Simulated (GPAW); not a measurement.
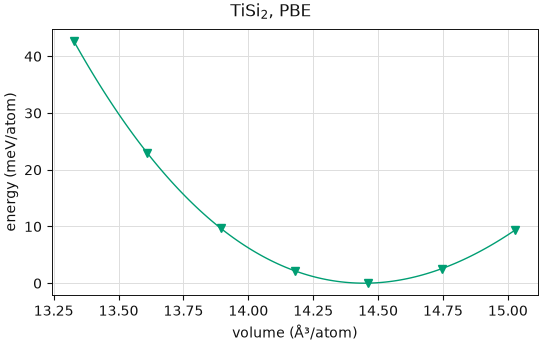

Plotted: energy against volume for TiSi₂, space group Cmcm (No. 63).

The given structure:
```
Ti Si
1.0
     1.76511   -6.75928    0.00000
     1.76511    6.75928    0.00000
     0.00000    0.00000    3.56517
Ti Si
2 4
Cartesian
  1.7651 5.3653 0.8913
  1.7651 -5.3653 2.6739
  1.7651 -3.3839 0.8913
  1.7651 3.3839 2.6739
  1.7651 0.7875 0.8913
  1.7651 -0.7875 2.6739
```

How it was computed, with GPAW 26.7.0: PAW DFT in plane waves, on a grid or in atomic orbitals, no spin polarisation; energies at scaled volumes of the given cell, shape and fractions fixed, counted from the fit's minimum, third-order Birch-Murnaghan fit. Level: PBE.

k mesh 5×5×5; occupations Fermi–Dirac; smearing width 0.05 eV; potentials GPAW PAW data sets (gpaw data 1.2.1); wave cutoff 600 eV; program settings basis pw.

From this curve and the settings, what does the calculation give for the pressure at the same points?

The pressure falls from 12.71 GPa at volume 13.33 Å³/atom to −5.35 GPa at 15.03 Å³/atom, and changes sign near 14.41 Å³/atom.

```
volume (Å³/atom)  pressure (GPa)
           13.33           12.71
           13.61            8.86
           13.89            5.40
           14.18            2.28
           14.46           -0.53
           14.75           -3.07
           15.03           -5.35
```

Keep in mind: the atomic fractions, and in a volume scan the shape, are frozen while scaling, which makes layered, chain and framework solids too stiff.

Run time: the PBE equation of state behind this (6 atoms in its input) took 12 min (wall time) on one thread of Arm Neoverse V2. The host was shared with other jobs.
